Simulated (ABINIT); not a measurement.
Effective mass calculation of MoS₂ (part 3 of 3)

MoS₂ (P6₃/mmc, 6 atoms in the cell); Kohn-Sham DFT of a periodic cell, PBEsol, PseudoDojo NC SR PBEsol v0.4.1 standard, no spin polarisation (ABINIT 10.8.3); cutoff 1088.46 eV, 7×7×2 k-mesh, fixed occupations. The structure derives from an entry of the Crystallography Open Database.

Geometry of the input (Å; fractional positions):
```
3.1690  0.0000  0.0000
-1.5845  2.7444  0.0000
0.0000  0.0000  12.3240
Mo 0.6667  0.3333  0.7500
Mo 0.3333  0.6667  0.2500
S  0.6667  0.3333  0.3770
S  0.3333  0.6667  0.8770
S  0.6667  0.3333  0.1230
S  0.3333  0.6667  0.6230
```

**Log, continued**
```
 The list of irreducible perturbations for this q vector is:
    1)    idir= 1    ipert=   7
    2)    idir= 2    ipert=   7
    3)    idir= 3    ipert=   7

================================================================================

--------------------------------------------------------------------------------
 Perturbation wavevector (in red.coord.)   0.000000  0.000000  0.000000
 Perturbation : derivative vs k along direction   1
 The set of symmetries contains only one element for this perturbation.
 symkpt : not enough symmetry to change the number of k points.

--------------------------------------------------------------------------------

--------------------------------------------------------------------------------

 Initialisation of the first-order wave-functions :
  ireadwf=   0

--- !BeginCycle
iteration_state: {dtset: 3, }
solver: {iscf: -3, nstep: 200, nline: 4, wfoptalg: 0, }
tolerances: {tolwfr: 1.00E-20, }
...

     iter   2DEtotal(Ha)        deltaE(Ha) residm    vres2
-ETOT  1  -76.371156759892     -7.637E+01 1.717E-01 0.000E+00
 ETOT  2  -76.530681470654     -1.595E-01 8.764E-02 0.000E+00
 ETOT  3  -76.533811134352     -3.130E-03 2.147E-03 0.000E+00
 ETOT  4  -76.533918278751     -1.071E-04 3.069E-03 0.000E+00
 ETOT  5  -76.533922514465     -4.236E-06 1.353E-04 0.000E+00
 ETOT  6  -76.533922732601     -2.181E-07 1.704E-04 0.000E+00
 ETOT  7  -76.533922745097     -1.250E-08 8.062E-06 0.000E+00
 ETOT  8  -76.533922745863     -7.660E-10 1.042E-05 0.000E+00
 ETOT  9  -76.533922745913     -4.938E-11 5.071E-07 0.000E+00
 ETOT 10  -76.533922745916     -2.970E-12 6.773E-07 0.000E+00
 ETOT 11  -76.533922745916     -1.705E-13 3.401E-08 0.000E+00
 ETOT 12  -76.533922745916     -2.842E-14 4.598E-08 0.000E+00
 ETOT 13  -76.533922745916     -2.132E-13 2.383E-09 0.000E+00
 ETOT 14  -76.533922745916      4.263E-14 3.200E-09 0.000E+00
 ETOT 15  -76.533922745916     -1.137E-13 1.713E-10 0.000E+00
 ETOT 16  -76.533922745916     -1.137E-13 2.239E-10 0.000E+00
 ETOT 17  -76.533922745916      7.105E-14 1.526E-11 0.000E+00
 ETOT 18  -76.533922745916      0.000E+00 2.202E-11 0.000E+00
 ETOT 19  -76.533922745916      1.421E-14 1.307E-12 0.000E+00
 ETOT 20  -76.533922745916      0.000E+00 1.858E-12 0.000E+00
 ETOT 21  -76.533922745916      0.000E+00 1.101E-13 0.000E+00
 ETOT 22  -76.533922745916      0.000E+00 1.592E-13 0.000E+00
 ETOT 23  -76.533922745916      0.000E+00 9.354E-15 0.000E+00
 ETOT 24  -76.533922745916     -1.421E-14 1.382E-14 0.000E+00
 ETOT 25  -76.533922745916      0.000E+00 8.030E-16 0.000E+00
 ETOT 26  -76.533922745916      1.421E-14 1.212E-15 0.000E+00
 ETOT 27  -76.533922745916      0.000E+00 6.966E-17 0.000E+00
 ETOT 28  -76.533922745916     -1.421E-14 1.069E-16 0.000E+00
 ETOT 29  -76.533922745916      1.421E-14 6.093E-18 0.000E+00
 ETOT 30  -76.533922745916     -1.421E-14 9.465E-18 0.000E+00
 ETOT 31  -76.533922745916      0.000E+00 5.360E-19 0.000E+00
 ETOT 32  -76.533922745916     -1.421E-14 8.402E-19 0.000E+00
 ETOT 33  -76.533922745916      2.842E-14 4.732E-20 0.000E+00
 ETOT 34  -76.533922745916      0.000E+00 7.470E-20 0.000E+00
 ETOT 35  -76.533922745916      0.000E+00 9.767E-21 0.000E+00

 At SCF step   35   max residual=  9.77E-21 < tolwfr=  1.00E-20 =>converged.
================================================================================

 ----iterations are completed or convergence reached----

 Mean square residual over all n,k,spin=   54.510E-22; max=  97.667E-22
 dfpt_looppert : ek2=    1.5264746611E+02
          f-sum rule ratio=    1.0476640256E+00
 Expectation of eigenvalue derivatives (hartree) for nkpt=   2  k points:
  (in case of degenerate eigenvalues, averaged derivative)
 kpt#   1, nband= 32, wtk=  0.50000, kpt=  0.0000  0.0000  0.0000 (reduced coord)
   0.00000   -0.00000   -0.00000   -0.00000   -0.00000   -0.00000    0.00000    0.00000
   0.00000    0.00000    0.00000   -0.00000   -0.00000    0.00000   -0.00000    0.00000
   0.00000   -0.00000   -0.00000   -0.00000   -0.00000    0.00000    0.00000    0.00000
  -0.00000   -0.00000    0.00000    0.00000    0.00000    0.00000    0.00000    0.00000
 prteigrs : prtvol=0 or 1, do not print more k-points.

 2DEtotal=   -0.7653392275E+02 Ha. Also 2DEtotal=   -0.208259413276E+04 eV
    (  non-var. 2DEtotal :   -7.6533922745E+01 Ha)

--------------------------------------------------------------------------------
 Perturbation wavevector (in red.coord.)   0.000000  0.000000  0.000000
 Perturbation : derivative vs k along direction   2
 The set of symmetries contains only one element for this perturbation.
 symkpt : not enough symmetry to change the number of k points.

--------------------------------------------------------------------------------

--------------------------------------------------------------------------------

 Initialisation of the first-order wave-functions :
  ireadwf=   0

--- !BeginCycle
iteration_state: {dtset: 3, }
solver: {iscf: -3, nstep: 200, nline: 4, wfoptalg: 0, }
tolerances: {tolwfr: 1.00E-20, }
...

     iter   2DEtotal(Ha)        deltaE(Ha) residm    vres2
-ETOT  1  -81.858327619600     -8.186E+01 2.269E-01 0.000E+00
 ETOT  2  -82.049233031976     -1.909E-01 1.469E-01 0.000E+00
 ETOT  3  -82.053191144899     -3.958E-03 2.033E-02 0.000E+00
 ETOT  4  -82.053328382005     -1.372E-04 1.195E-02 0.000E+00
 ETOT  5  -82.053333950903     -5.569E-06 2.768E-03 0.000E+00
 ETOT  6  -82.053334228002     -2.771E-07 1.341E-03 0.000E+00
 ETOT  7  -82.053334243083     -1.508E-08 3.522E-04 0.000E+00
 ETOT  8  -82.053334243952     -8.684E-10 1.730E-04 0.000E+00
 ETOT  9  -82.053334244004     -5.213E-11 4.626E-05 0.000E+00
 ETOT 10  -82.053334244007     -3.425E-12 2.345E-05 0.000E+00
 ETOT 11  -82.053334244008     -5.400E-13 6.326E-06 0.000E+00
 ETOT 12  -82.053334244008      1.847E-13 3.247E-06 0.000E+00
 ETOT 13  -82.053334244008     -2.558E-13 8.910E-07 0.000E+00
 ETOT 14  -82.053334244008      3.126E-13 4.555E-07 0.000E+00
 ETOT 15  -82.053334244008     -9.948E-14 1.278E-07 0.000E+00
 ETOT 16  -82.053334244007      2.274E-13 6.430E-08 0.000E+00
 ETOT 17  -82.053334244008     -5.684E-14 1.870E-08 0.000E+00
 ETOT 18  -82.053334244008      1.421E-14 8.743E-09 0.000E+00
 ETOT 19  -82.053334244008      0.000E+00 3.042E-09 0.000E+00
 ETOT 20  -82.053334244008     -1.421E-14 1.358E-09 0.000E+00
 ETOT 21  -82.053334244007      4.263E-14 5.938E-10 0.000E+00
 ETOT 22  -82.053334244008     -4.263E-14 2.318E-10 0.000E+00
 ETOT 23  -82.053334244007      2.842E-14 9.235E-11 0.000E+00
 ETOT 24  -82.053334244007      0.000E+00 3.559E-11 0.000E+00
 ETOT 25  -82.053334244007      0.000E+00 1.423E-11 0.000E+00
 ETOT 26  -82.053334244008     -1.421E-14 5.481E-12 0.000E+00
 ETOT 27  -82.053334244007      4.263E-14 2.198E-12 0.000E+00
 ETOT 28  -82.053334244007     -1.421E-14 8.465E-13 0.000E+00
 ETOT 29  -82.053334244007      0.000E+00 3.397E-13 0.000E+00
 ETOT 30  -82.053334244007      2.842E-14 1.311E-13 0.000E+00
 ETOT 31  -82.053334244007      0.000E+00 5.258E-14 0.000E+00
 ETOT 32  -82.053334244008     -5.684E-14 2.036E-14 0.000E+00
 ETOT 33  -82.053334244007      1.421E-14 8.148E-15 0.000E+00
 ETOT 34  -82.053334244007      2.842E-14 3.171E-15 0.000E+00
 ETOT 35  -82.053334244007     -1.421E-14 1.264E-15 0.000E+00
 ETOT 36  -82.053334244008     -4.263E-14 4.950E-16 0.000E+00
 ETOT 37  -82.053334244008     -4.263E-14 1.965E-16 0.000E+00
 ETOT 38  -82.053334244008      1.421E-14 7.746E-17 0.000E+00
 ETOT 39  -82.053334244008      0.000E+00 3.059E-17 0.000E+00
 ETOT 40  -82.053334244008      2.842E-14 1.214E-17 0.000E+00
 ETOT 41  -82.053334244007      2.842E-14 4.769E-18 0.000E+00
 ETOT 42  -82.053334244008     -1.421E-14 1.907E-18 0.000E+00
 ETOT 43  -82.053334244008     -2.842E-14 7.447E-19 0.000E+00
 ETOT 44  -82.053334244007      4.263E-14 2.999E-19 0.000E+00
 ETOT 45  -82.053334244008     -4.263E-14 1.165E-19 0.000E+00
 ETOT 46  -82.053334244008      0.000E+00 4.723E-20 0.000E+00
 ETOT 47  -82.053334244008      1.421E-14 1.824E-20 0.000E+00
 ETOT 48  -82.053334244007      2.842E-14 9.893E-21 0.000E+00

 At SCF step   48   max residual=  9.89E-21 < tolwfr=  1.00E-20 =>converged.
================================================================================

 ----iterations are completed or convergence reached----

 Mean square residual over all n,k,spin=   57.329E-22; max=  98.935E-22
 dfpt_looppert : ek2=    1.5264746611E+02
          f-sum rule ratio=    1.1254052012E+00
 Expectation of eigenvalue derivatives (hartree) for nkpt=   2  k points:
  (in case of degenerate eigenvalues, averaged derivative)
 kpt#   1, nband= 32, wtk=  0.50000, kpt=  0.0000  0.0000  0.0000 (reduced coord)
  -0.00000   -0.00000   -0.00000   -0.00000    0.00000    0.00000    0.00000    0.00000
   0.00000    0.00000   -0.00000   -0.00000    0.00000   -0.00000   -0.00000   -0.00000
  -0.00000   -0.00000   -0.00000   -0.00000   -0.00000    0.00000    0.00000   -0.00000
  -0.00000   -0.00000    0.00000    0.00000   -0.00000   -0.00000    0.00000    0.00000
 prteigrs : prtvol=0 or 1, do not print more k-points.

 2DEtotal=   -0.8205333424E+02 Ha. Also 2DEtotal=   -0.223278497088E+04 eV
    (  non-var. 2DEtotal :   -8.2053334243E+01 Ha)

--------------------------------------------------------------------------------
 Perturbation wavevector (in red.coord.)   0.000000  0.000000  0.000000
 Perturbation : derivative vs k along direction   3
 The set of symmetries contains only one element for this perturbation.
 symkpt : not enough symmetry to change the number of k points.

--------------------------------------------------------------------------------

--------------------------------------------------------------------------------

 Initialisation of the first-order wave-functions :
  ireadwf=   0

--- !BeginCycle
iteration_state: {dtset: 3, }
solver: {iscf: -3, nstep: 200, nline: 4, wfoptalg: 0, }
tolerances: {tolwfr: 1.00E-20, }
...

     iter   2DEtotal(Ha)        deltaE(Ha) residm    vres2
-ETOT  1  -3.6433290885817     -3.643E+00 7.124E-03 0.000E+00
 ETOT  2  -3.6573908744912     -1.406E-02 5.850E-04 0.000E+00
 ETOT  3  -3.6577150638144     -3.242E-04 7.071E-05 0.000E+00
 ETOT  4  -3.6577273162202     -1.225E-05 3.227E-05 0.000E+00
 ETOT  5  -3.6577278763740     -5.602E-07 6.239E-06 0.000E+00
 ETOT  6  -3.6577279046650     -2.829E-08 2.325E-06 0.000E+00
 ETOT  7  -3.6577279061936     -1.529E-09 5.164E-07 0.000E+00
 ETOT  8  -3.6577279062792     -8.558E-11 1.938E-07 0.000E+00
 ETOT  9  -3.6577279062841     -4.914E-12 4.568E-08 0.000E+00
 ETOT 10  -3.6577279062844     -2.864E-13 1.765E-08 0.000E+00
[... 67 further cycles ...]
 ETOT 78  -3.6577279062845     -1.776E-15 2.245E-19 0.000E+00
 ETOT 79  -3.6577279062845      2.665E-15 1.355E-19 0.000E+00
 ETOT 80  -3.6577279062845      0.000E+00 1.102E-19 0.000E+00
 ETOT 81  -3.6577279062845     -8.882E-16 6.699E-20 0.000E+00
 ETOT 82  -3.6577279062845      1.776E-15 5.409E-20 0.000E+00
 ETOT 83  -3.6577279062845     -1.776E-15 3.310E-20 0.000E+00
 ETOT 84  -3.6577279062845      1.332E-15 2.656E-20 0.000E+00
 ETOT 85  -3.6577279062845      1.776E-15 1.635E-20 0.000E+00
 ETOT 86  -3.6577279062845     -4.441E-16 1.305E-20 0.000E+00
 ETOT 87  -3.6577279062845     -4.441E-16 9.194E-21 0.000E+00

 At SCF step   87   max residual=  9.19E-21 < tolwfr=  1.00E-20 =>converged.
================================================================================

 ----iterations are completed or convergence reached----

 Mean square residual over all n,k,spin=   47.621E-22; max=  91.942E-22
 dfpt_looppert : ek2=    7.5699317170E+00
          f-sum rule ratio=    1.0086082936E+00
 Expectation of eigenvalue derivatives (hartree) for nkpt=   2  k points:
  (in case of degenerate eigenvalues, averaged derivative)
 kpt#   1, nband= 32, wtk=  0.50000, kpt=  0.0000  0.0000  0.0000 (reduced coord)
  -0.00000    0.00000    0.00000    0.00000    0.00000    0.00000   -0.00000   -0.00000
   0.00000    0.00000    0.00000   -0.00000   -0.00000   -0.00000    0.00000    0.00000
   0.00000   -0.00000   -0.00000   -0.00000   -0.00000   -0.00000   -0.00000   -0.00000
   0.00000    0.00000    0.00000    0.00000   -0.00000   -0.00000    0.00000    0.00000
 prteigrs : prtvol=0 or 1, do not print more k-points.

 2DEtotal=   -0.3657727906E+01 Ha. Also 2DEtotal=   -0.995318468406E+02 eV
    (  non-var. 2DEtotal :   -3.6577279061E+00 Ha)

 CALCULATION OF EFFECTIVE MASSES
 NOTE : Additional infos (eff. mass eigenvalues, eigenvectors and, if degenerate, average mass) are available in stdout.

 K-point ( 0.000, 0.000, 0.000) | band =    26
 Effective mass tensor:
             -0.6735976622              0.0000000033              0.0000000280
              0.0000000033             -0.6735976594              0.0000000378
              0.0000000280              0.0000000378             -0.9832382561
 Effective mass tensor eigenvalues:
             -0.9832382561             -0.6735976644             -0.6735976573
 Angular average effective mass 1/(<1/m>)=  -0.7526004339
 Angular average effective mass for Frohlich model (<m**0.5>)**2=  -0.7592978355
 Effective masses along directions: (cart. coord. / red. coord. -> eff. mass)
    1:   1.000000  0.000000  0.000000 /   0.894427 -0.447214  0.000000 ->  -0.6735976622
    2:   0.000000  1.000000  0.000000 /   0.000000  1.000000  0.000000 ->  -0.6735976594
    3:   0.000000  0.000000  1.000000 /   0.000000  0.000000  1.000000 ->  -0.9832382561
    4:   0.707107  0.707107  0.000000 /   0.939071  0.343724  0.000000 ->  -0.6735976576
    5:   0.577350  0.577350  0.577350 /   0.248011  0.090778  0.964495 ->  -0.7526003936

 K-point ( 0.250, 0.125, 0.000) | band =    27
 Effective mass tensor:
              0.9315728466             -0.0955238693              0.0000000678
             -0.0955238693              0.6565071345              0.0000000162
              0.0000000678              0.0000000162              0.5868629432
 Effective mass tensor eigenvalues:
              0.5868629432              0.6265882181              0.9614917630
 Angular average effective mass 1/(<1/m>)=   0.6912489625
 Angular average effective mass for Frohlich model (<m**0.5>)**2=   0.7004245157
 Effective masses along directions: (cart. coord. / red. coord. -> eff. mass)
    1:   1.000000  0.000000  0.000000 /   0.894427 -0.447214  0.000000 ->   0.9176738208
    2:   0.000000  1.000000  0.000000 /   0.000000  1.000000  0.000000 ->   0.6467120770
    3:   0.000000  0.000000  1.000000 /   0.000000  0.000000  1.000000 ->   0.5868629432
    4:   0.707107  0.707107  0.000000 /   0.939071  0.343724  0.000000 ->   0.6772525703
    5:   0.577350  0.577350  0.577350 /   0.248011  0.090778  0.964495 ->   0.6441800571

 END OF EFFECTIVE MASSES SECTION

================================================================================

 ---- first-order wavefunction calculations are completed ----

 Total localisation tensor (bohr^2) in cartesian coordinates
  WARNING : still subject to testing - especially symmetries.
      direction              matrix element
   alpha     beta       real part   imaginary part
     1        1       2.6571950273    0.0000000000
     1        2      -1.0265560187    0.0000000000
     1        3       0.0000000000    0.0000000000
     2        1      -1.0265560187    0.0000000000
     2        2       1.7780471812   -0.0000000000
     2        3       0.0000000000    0.0000000000
     3        1       0.0000000000    0.0000000000
     3        2       0.0000000000    0.0000000000
     3        3       1.2844346013    0.0000000000

 respfn : d/dk was computed, but no 2DTE, so no DDB output.

== END DATASET(S) ==============================================================
================================================================================

 -outvars: echo values of variables after computation  --------
            acell      1.8897261259E+00  1.8897261259E+00  1.8897261259E+00 Bohr
           etotal1    -1.8483299764E+02
           etotal3    -3.6577279063E+00
            fcart1    -2.0608172097E-29 -1.1898133708E-29 -0.0000000000E+00
                       1.8734701906E-30  1.0816485189E-30 -0.0000000000E+00
                      -2.0608172097E-29  1.4061430745E-29 -5.9290466100E-03
                       1.3114291334E-29 -5.4082425943E-30 -5.9290466100E-03
                       1.3114291334E-29 -5.4082425943E-30  5.9290466100E-03
                       1.3114291334E-29  7.5715396321E-30  5.9290466100E-03
            rprim      3.1690000000E+00  0.0000000000E+00  0.0000000000E+00
                      -1.5845000000E+00  2.7444345046E+00  0.0000000000E+00
                       0.0000000000E+00  0.0000000000E+00  1.2324000000E+01
           strten1     1.0905809614E-04  1.0905809610E-04  7.8377116382E-05
                       0.0000000000E+00  0.0000000000E+00  0.0000000000E+00
           xangst      1.5845000000E+00  9.1481150153E-01  9.2430000000E+00
                      -1.9471297867E-17  1.8296230031E+00  3.0810000000E+00
                       1.5845000000E+00  9.1481150153E-01  4.6461480000E+00
                      -1.9471297867E-17  1.8296230031E+00  1.0808148000E+01
                       1.5845000000E+00  9.1481150153E-01  1.5158520000E+00
                      -1.9471297867E-17  1.8296230031E+00  7.6778520000E+00
             xred      6.6666666667E-01  3.3333333333E-01  7.5000000000E-01
                       3.3333333333E-01  6.6666666667E-01  2.5000000000E-01
                       6.6666666667E-01  3.3333333333E-01  3.7700000000E-01
                       3.3333333333E-01  6.6666666667E-01  8.7700000000E-01
                       6.6666666667E-01  3.3333333333E-01  1.2300000000E-01
                       3.3333333333E-01  6.6666666667E-01  6.2300000000E-01
 Calculation completed.
```

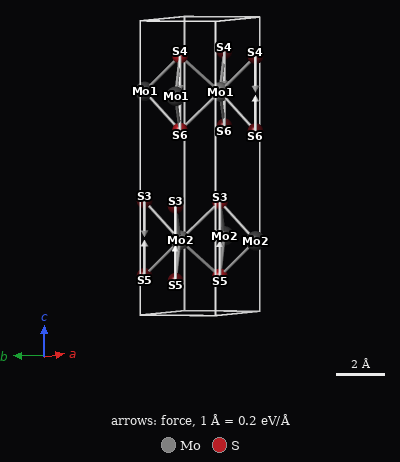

Forces on the atoms as white arrows (ball-and-stick view of the cell of the calculation, seen at an oblique angle; neighbours outside the cell are drawn fainter; atoms are numbered from 1 in the order of the input). The largest act on all 4 S atoms (0.30 eV/Å). The geometry is not a stationary point of this energy.

**Results in brief**

- outcome: converged
- space group (tolerance 0.01 Å): P6₃/mmc (194)
- electrons treated: 52
- free energy: −5029.5621 eV
- Fermi energy of the self-consistent step: 8.399 eV
- pressure: −2.91 GPa
- largest force (length of the vector): 0.305 eV/Å
- hardware: 1 thread of Arm Neoverse V1, 24 GiB of memory available, shared host

**Remarks**

Points of doubt noted for this run: mesh point may not be the band extremum.
